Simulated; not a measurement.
A series of calculations on ScAl$_{3}$

## 1. Relaxation

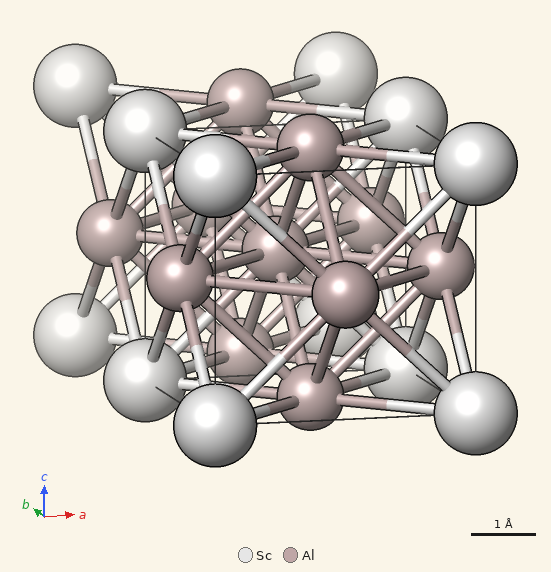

Solid ScAl3 (set up in P4/mmm), before the relaxation. The picture is a ball-and-stick view of the cell of the calculation, repeated 1 × 2 × 1 with one cell outlined, seen slightly off an axis.

Case: biaxial strain in the a-b plane of +4.0 %; c and atoms relaxed.

Level of theory: DFT PBEsol, scalar-relativistic, plane waves, PAW.

Input file:
```yaml
crystal:
  lattice:
    - [4.2341505609, 0.0, 0.0]
    - [0.0, 4.2341505609, 0.0]
    - [0.0, 0.0, 3.9735874495]
  atoms:
    - { symbol: Sc, position: [0.0, 0.0, 0.0] }
    - { symbol: Al, position: [0.5, 0.0, 0.5] }
    - { symbol: Al, position: [0.0, 0.5, 0.5] }
    - { symbol: Al, position: [0.5, 0.5, 0.0] }
basis:
  ecutwfc: 420
kpoints:
  mp_grid: { grid: [14, 14, 14] }
hamiltonian:
  xc: pbesol
scf:
  occupations: { method: gaussian, width: 0.1 }
output:
  forces: true
  stress: true
  eigenvalues: true
relax:
  adjacent_minimum: "off"
  f_tol: 0.008
  max_steps: 40
  cell: { stress_tol: 0.015, fix: [a, b, gamma] }
```

Command:
```bash
dft run input.yaml --threads 1 --pin off --max-ram 2560MiB --backend cpu --events-out ev --progress --plain --runs-dir out
```

Predict the outcome.

The atoms keep their places relative to the cell (all moves are under 0.005 Å). The volume changes by +0.6 %, with a = b unchanged at 4.234 Å, c 3.974 → 3.996 Å (+0.6 %). Some distances before and after: Al2–Al4 2.903 → 2.911 Å, Sc1–Al2 2.903 → 2.911 Å. The space group stays P4/mmm (No. 123). Over 2 accepted moves (3 points after the start) the energy falls by 1.1 meV per cell of the calculation. All forces vanish by symmetry, so only the cell relaxes. The pressure goes from −4.18 to −4.62 GPa. The SCF was repeated once at an unchanged geometry on a basis and grid sized afresh for the cell, which shifted the energy by 0.1 meV per cell of the calculation at most. The run took 52 s on 1 thread of Arm Neoverse V2, with other jobs on the host, peak memory 0.55 GiB.

## 2. Relaxation

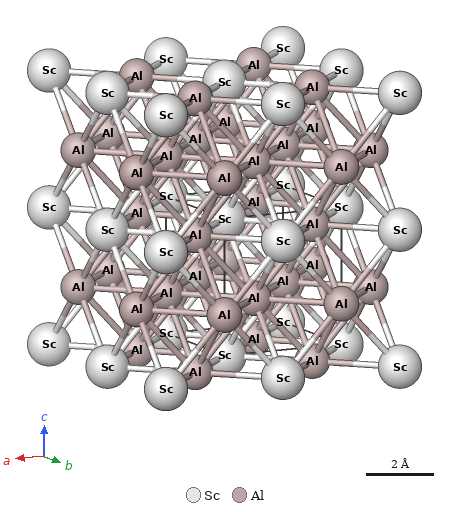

Crystalline ScAl3 (set up in P4/mmm), before the relaxation. The picture is a ball-and-stick view of the cell of the calculation, repeated 2 × 2 × 2 with one cell outlined, seen from a free direction.

Case: biaxial strain in the a-b plane of -4.0 %; c and atoms relaxed.

Level of theory: DFT PBEsol, scalar-relativistic, plane waves, PAW.

The input:
```yaml
crystal:
  lattice:
    - [3.9084466716, 0.0, 0.0]
    - [0.0, 3.9084466716, 0.0]
    - [0.0, 0.0, 4.169009783]
  atoms:
    - { symbol: Sc, position: [0.0, 0.0, 0.0] }
    - { symbol: Al, position: [0.5, 0.0, 0.5] }
    - { symbol: Al, position: [0.0, 0.5, 0.5] }
    - { symbol: Al, position: [0.5, 0.5, 0.0] }
basis:
  ecutwfc: 420
kpoints:
  mp_grid: { grid: [14, 14, 14] }
hamiltonian:
  xc: pbesol
scf:
  occupations: { method: gaussian, width: 0.1 }
output:
  forces: true
  stress: true
  eigenvalues: true
  write_density: true
  write_potential: true
  elf: true
  volumetric_format: npy
relax:
  adjacent_minimum: "off"
  f_tol: 0.008
  max_steps: 40
  cell: { stress_tol: 0.015, fix: [a, b, gamma] }
```

Run as
```bash
dft run input.yaml --threads 1 --pin off --max-ram 2560MiB --backend cpu --events-out ev --progress --plain --runs-dir out
```

**Where does the relaxation end?**

The atoms keep their places relative to the cell (all moves are under 0.005 Å). The drawn cell changes as follows: a = b unchanged at 3.908 Å, c 4.169 → 4.143 Å (−0.6 %); the volume changes by −0.6 %. Some distances before and after: Sc1–Al2 2.857 → 2.848 Å, Al2–Al4 2.857 → 2.848 Å. The space group stays P4/mmm (No. 123). Over 3 accepted moves (4 points after the start) the energy falls by 1.7 meV per cell of the calculation. All forces vanish by symmetry, so only the cell relaxes. Pressure: 6.31 GPa at the start and 6.98 GPa at the end. The SCF was repeated once at an unchanged geometry on a basis and grid sized afresh for the cell, which shifted the energy by 0.1 meV per cell of the calculation at most. Cost: 64 s on 1 thread of Arm Neoverse V2, on a shared host, peak memory 0.53 GiB.

## 3. A change

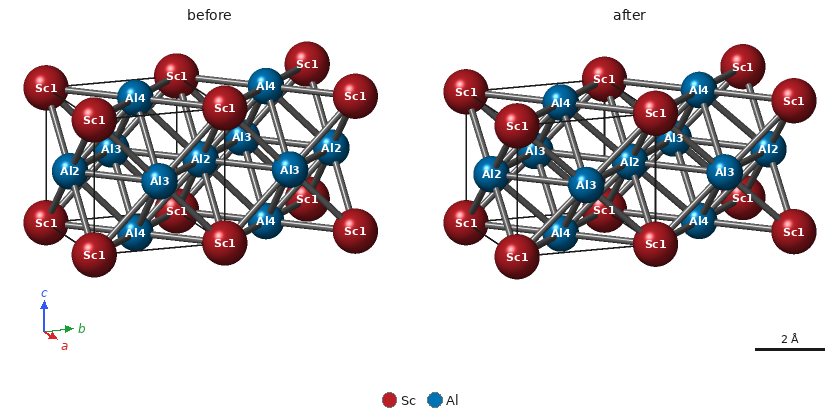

Left: a crystal of ScAl$_{3}$ (set up in Pm-3m). Right: the same structure after one change, at the same scale. Style: ball-and-stick. Shown: the cell of the calculation, repeated 1 × 2 × 1 with one cell outlined, slightly off an axis.

Level of theory: DFT PBEsol, scalar-relativistic, plane waves, PAW. Set-up: plane-wave cutoff 420 eV; k-point mesh 14 × 14 × 14; occupations gaussian; smearing width 0.1 eV; no spin polarisation.

Q: What was changed?

A: Biaxial strain in the a–b plane, +6.0 %, is applied. The c axis and the atoms are relaxed.

Q: And its effect?

A: It costs 67.2 meV per atom. The pressure goes from 0.0 to −6.2 GPa. The principal stresses (compression positive) are 0.0 GPa along c and −9.3 GPa across it. Cell: a = b 4.071 → 4.316 Å (+6.0 %), c 4.071 → 3.951 Å (−3.0 %). Volume +9.0 %. No atom moves by more than 0.005 Å relative to the cell. Near-neighbour distances before and after: Al–Al 2.879 → 2.926 to 3.052 Å, Al–Sc 2.879 → 2.926 to 3.052 Å. The space group (tolerance 0.01 Å) goes from Pm-3m (No. 221) to P4/mmm (No. 123).

## 4. Series

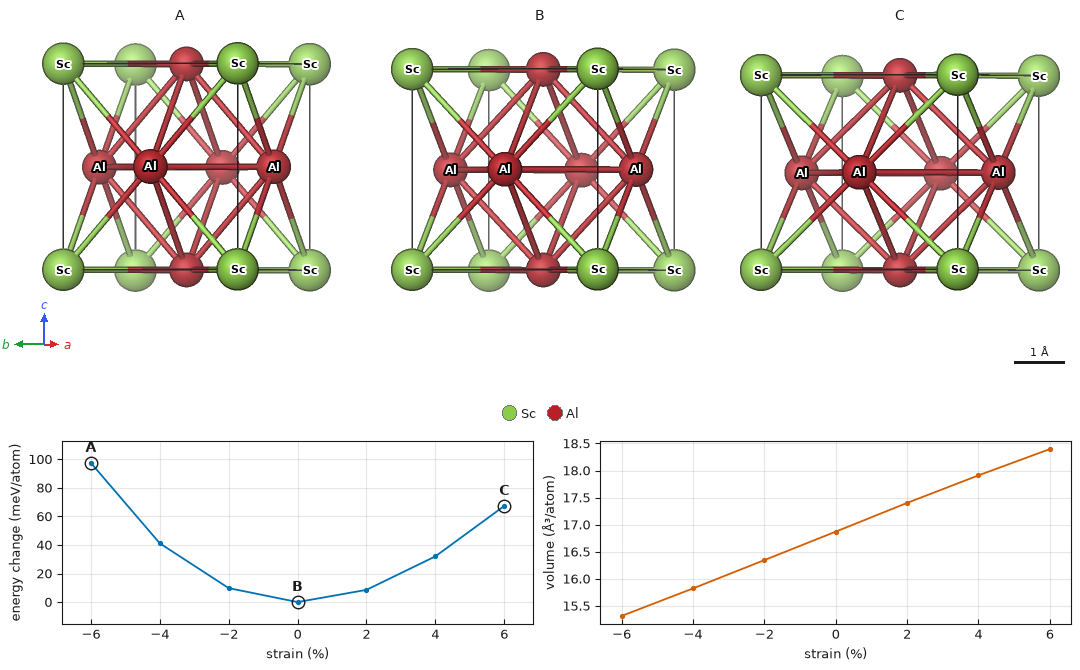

Members of a series of calculations on solid ScAl3 (set up in Pm-3m), marked on the first curve. A ball-and-stick model of the cell of the calculation, seen from a free direction.

The calculation used DFT PBEsol, scalar-relativistic, plane waves, PAW. Set-up: plane-wave cutoff 420 eV; k-point mesh 14 × 14 × 14; occupations gaussian; smearing width 0.1 eV; no spin polarisation.

Question: Describe the series.

Answer: Biaxial strain in the a–b plane, c and atoms relaxed. A (strain −6.0 %): energy change 97.4 meV/atom, volume 15.31 Å³ per atom. B (strain 0.0 %): energy change 0.0 meV/atom, volume 16.87 Å³ per atom. C (strain 6.0 %): energy change 67.2 meV/atom, volume 18.40 Å³ per atom. The rest compares A with C. The volume changes by +20.1 %, with a = b 3.827 → 4.316 Å (+12.8 %), c 4.182 → 3.951 Å (−5.5 %). Near-neighbour distances before and after: Al–Al 2.706 → 3.052 Å, Al–Sc 2.706 → 3.052 Å, Al–Al 2.834 → 2.926 Å.
